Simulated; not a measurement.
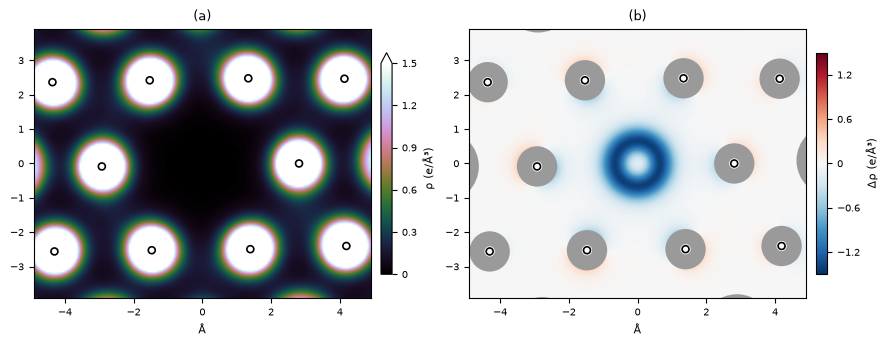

A point defect in BaTiO3, in a 40-site supercell (relaxed): (a) valence pseudo-density and (b) its difference from the perfect crystal, on a plane through the defect site (centre) and two of its neighbours; periodic copies of the defect may show near the edges. Circles mark nuclei; grey discs cover the cores in (b).

Host space group R3m; k mesh 3×3×3, Gaussian smearing of 0.05 eV; spin-polarised. Periodic copies of the defect are only 8.0 Å apart, so its states may overlap. The defect started at one place with small seeded moments; other sites and spin states weren't tried.

Level of theory: DFT PBE, scalar-relativistic, plane waves, PAW.

Q: Which defect is it: interstitial H, a barium vacancy or a titanium vacancy?

A: A barium vacancy: the site holds no atom, and the density that its bonds or shells gave is missing. Counted by group (filled d shells left out), the cell holds 2 valence electrons fewer than the perfect one, and a moment of 0.5 μB.

Run times: 8.4 min (neutral defect) and 20 s (perfect supercell), on 4 threads of Arm Neoverse V2, with other jobs on the host.
